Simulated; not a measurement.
Take the following structure.

```
Lu Bi Cl O
1.0
     3.84272    0.00000    0.00000
     0.00000    3.84272    0.00000
     0.00000    0.00000    8.84810
Lu Bi Cl O
1 2 1 4
Direct
  0.00000 0.00000 0.00000
  0.50000 0.50000 0.71927
  0.50000 0.50000 0.28073
  0.00000 0.00000 0.50000
  0.50000 0.00000 0.84777
  0.00000 0.50000 0.84777
  0.50000 0.00000 0.15223
  0.00000 0.50000 0.15223
```

Say what kind of structure these coordinates give.

Answer. The structure is one of LuBi₂ClO₄. It is primitive tetragonal, space group P4/mmm (No. 123). It has 8 atoms to the cell (1 Lu, 2 Bi, 1 Cl, 4 O). Lu is coordinated by eight O in a cubic arrangement at 2.35 Å. The coordination shell of Bi holds four Cl and four O (3.34 Å to Cl, 2.23 Å to O). Around each Cl lie eight Bi in a cubic arrangement at 3.34 Å. O is coordinated by two Lu and two Bi in a distorted tetrahedral arrangement (2.35 Å to Lu, 2.23 Å to Bi). The bonds build a three-dimensional framework.

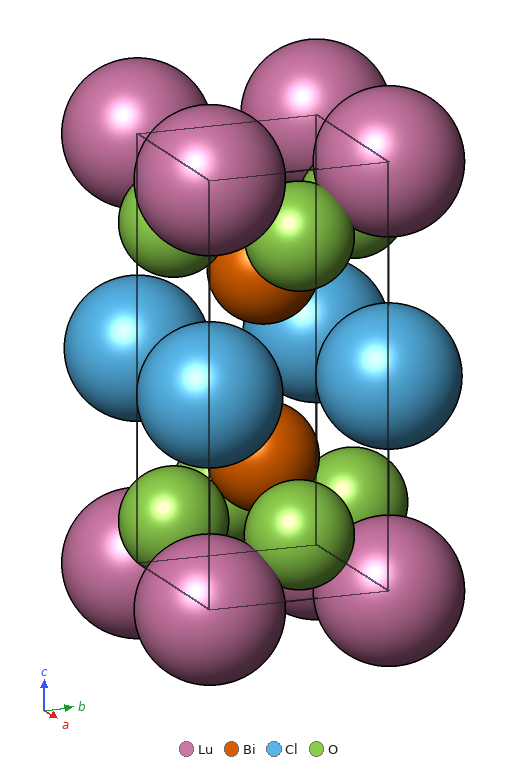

This space-filling model is shown slightly off an axis. The frame is the conventional unit cell; atoms at its boundary are shown with their periodic copies. Colours: lutetium pink, bismuth orange, chlorine blue, oxygen green.

The cell started as a structure as deposited in the Crystallography Open Database. It is drawn as it came out of a relaxation with DFT, PBE-D3(BJ), plane waves, PAW.

Run time: the PBE-D3(BJ) relaxation behind this (8 atoms in its input) took 29 s of wall time on 2 threads of AMD EPYC 7R13 (Zen 3), with a peak memory of 0.75 GiB. Command: `dft run input.yaml --threads 2 --pin off --max-ram 20275MiB --backend cpu --events-out ev --progress --plain --runs-dir out`. The host was shared, so the time is rough. The program was a development build.
